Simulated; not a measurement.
The calculation's input:

```
crystal:
  lattice:
    - [3.355, 0.0, 0.0]
    - [-1.6775, 2.9055152297, 0.0]
    - [0.0, 0.0, 6.134]
  atoms:
    - { symbol: Se, position: [0.6666666667, 0.3333333333, 0.75] }
    - { symbol: Se, position: [0.3333333333, 0.6666666667, 0.25] }
    - { symbol: V, position: [0.0, 0.0, 0.0], spin: 2.0 }
hamiltonian:
  xc: rpbe
  pseudopotentials: { kind: paw }
magnetization:
  spin_polarized: true
kpoints:
  mp_grid: { grid: [9, 9, 5] }
scf:
  occupations: { method: gaussian, width: 0.1 }
output:
  forces: true
  stress: true
  eigenvalues: true
  write_density: true
  write_potential: true
  elf: true
  volumetric_format: npy
```

Command:

```sh
dft run input.yaml --threads 2 --pin off --max-ram 5632MiB --backend cpu --events-out ev --progress --plain --runs-dir out
```

Below, planes, directions and counts refer to the conventional cell (a = 3.36 Å, b = 3.36 Å, c = 6.13 Å, α = 90.00°, β = 90.00°, γ = 120.00°).

Space group P-3m1; not relaxed (largest force 0.5 eV/Å); computed pressure about 6 GPa in this cell; spin-polarised.

Level of theory: Kohn-Sham DFT of a periodic cell, RPBE, built-in PAW.

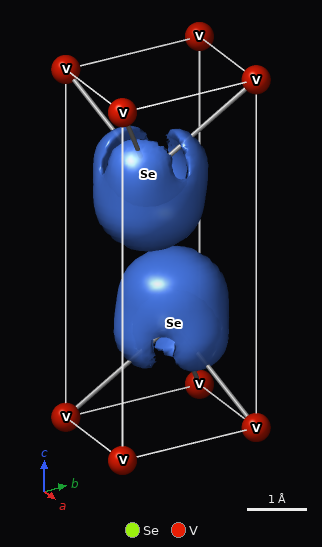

VSe₂. Isosurface of the ELF at 0.75 (blue), seen slightly off an axis. Core shells and regions of very low density are left out. Sticks mark near contacts.

In a PAW calculation such maps are meaningful between the atoms, not at the nuclei.

> Describe the localisation domains.

At this value the surface marks out two regions wrapped around Se (the valence shell of each), counted in one cell of 3 atoms. Regions shared between cells count once.

Values along some short contacts:
V–Se (2.47 Å): the ELF is about 0.55 at the midpoint.

> Does the calculation give a band gap?

It has no gap at the Fermi level in this calculation; for some compounds with open d or f shells that is a failure of the functional, or of the magnetic order tried, and not a property.

Run time: a run of the RPBE single point behind this (3 atoms in its input) needed 7.6 s (wall time) on 2 threads of Arm Neoverse V2, with a peak memory of 0.44 GiB. The host was shared, and the program was a development build.
